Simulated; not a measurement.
System: WS₂ (a slab or sheet, periodic in two directions).

The given structure:
```yaml
crystal:
  lattice:
    - [3.15970, 0.00000, 0.00000]
    - [-1.57990, 2.73640, 0.00000]
    - [0.00000, 0.00000, 32.29050]
  atoms:
    - { symbol: S, position: [0.33333, 0.66667, 0.45120] }
    - { symbol: W, position: [0.66667, 0.33333, 0.50000] }
    - { symbol: S, position: [0.33333, 0.66667, 0.54881] }
```

Calculation: two copies of the given sheet stacked at its own cell, the upper one shifted in fractions of a and b and turned or not by 180 degrees, heights relaxed, the binding energy counts from two free sheets, negative where bound, plane waves with PAW datasets, Γ-centred k mesh. Level: PBE with D3(BJ), no spin polarisation.

wave cutoff 420 eV; k mesh 12×12×1; occupations Gaussian; smearing width 0.02 eV; boundary isolated.

Key: 1 = shift (0, 0); 2 = shift (0.333, 0.667); 3 = shift (0.667, 0.333); 4 = shift (0.5, 0); 5 = turned, shift (0, 0); 6 = turned, shift (0.333, 0.667); 7 = turned, shift (0.667, 0.333); 8 = turned, shift (0.5, 0).

Predict the binding energy of the bilayer in each stacking.

The lowest is no. 5, at −33.19 meV/Å²; the next, no. 2, is 0.21 meV/Å² higher.

```json
{"stacking": "no. 1", "binding energy of the bilayer (meV/Å²)": "-22.39", "distance between centres (Å)": "6.669", "gap on sampled points (eV)": "1.647"}
{"stacking": "no. 2", "binding energy of the bilayer (meV/Å²)": "-32.98", "distance between centres (Å)": "6.063", "gap on sampled points (eV)": "1.363"}
{"stacking": "no. 3", "binding energy of the bilayer (meV/Å²)": "-32.98", "distance between centres (Å)": "6.063", "gap on sampled points (eV)": "1.363"}
{"stacking": "no. 4", "binding energy of the bilayer (meV/Å²)": "-30.63", "distance between centres (Å)": "6.171", "gap on sampled points (eV)": "1.420"}
{"stacking": "no. 5", "binding energy of the bilayer (meV/Å²)": "-33.19", "distance between centres (Å)": "6.083", "gap on sampled points (eV)": "1.350"}
{"stacking": "no. 6", "binding energy of the bilayer (meV/Å²)": "-30.64", "distance between centres (Å)": "6.148", "gap on sampled points (eV)": "1.438"}
{"stacking": "no. 7", "binding energy of the bilayer (meV/Å²)": "-22.89", "distance between centres (Å)": "6.643", "gap on sampled points (eV)": "1.642"}
{"stacking": "no. 8", "binding energy of the bilayer (meV/Å²)": "-25.99", "distance between centres (Å)": "6.430", "gap on sampled points (eV)": "1.555"}
```

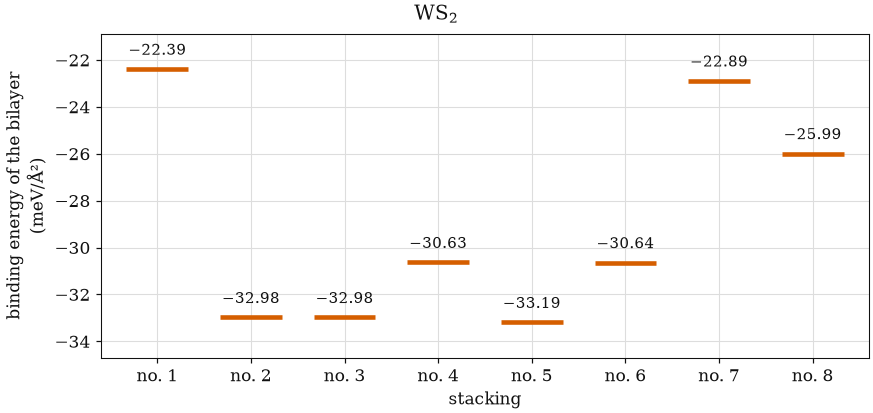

Limits of the calculation: structure snapped to symmetry; symmetry narrowed by constraints; xc potential rough in thin density.

Wall time of the runs: PBE+D3(BJ) cell relaxation (3 atoms), 25 s; PBE+D3(BJ) relaxation (8 runs, 6 atoms), 65 s to 3.3 min each. They ran on 2 threads of Arm Neoverse V1. Launch command: `dft run input.yaml --threads 2 --pin off --max-ram 5120MiB --backend cpu --events-out ev --progress --plain --runs-dir out`. Each time covers all that its run computed. The hosts were shared, and the program was a development build.
